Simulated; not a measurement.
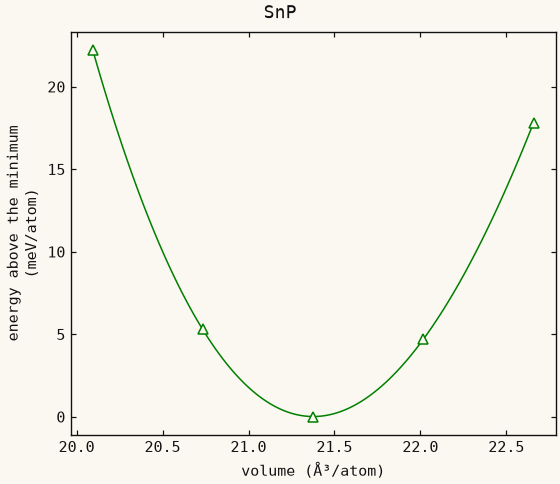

Plotted: energy above the minimum against volume for SnP, space group Fm-3m (No. 225).

Cell as given: a = 3.925 Å, b = 3.925 Å, c = 3.925 Å, α = 60.00°, β = 60.00°, γ = 60.00°; 2 atoms.

Method: third-order Birch-Murnaghan fit to density functional energies at scaled volumes of the given relaxed cell, shape and atoms relaxed at each volume (as far as symmetry leaves them free); energies count from the fitted minimum; plane waves with PAW datasets, Γ-centred k mesh. Level: r2SCAN, no spin polarisation.

wave cutoff 500 eV; k mesh 14×14×14; occupations Gaussian; smearing width 0.1 eV.

Give the values behind the plot as a table.

| volume (Å³/atom) | energy above the minimum (meV/atom) |
| --- | --- |
| 20.094 | 22.2 |
| 20.736 | 5.3 |
| 21.377 | 0.0 |
| 22.018 | 4.7 |
| 22.659 | 17.8 |

Wall times with 2 atoms in the input, where recorded: r2SCAN single point (4 runs), 6.4 to 6.7 s each; r2SCAN cell relaxation, 27 s. They ran on one thread (processor not recorded). The times give a sense of scale, and aren't a controlled comparison. The program was a development build.
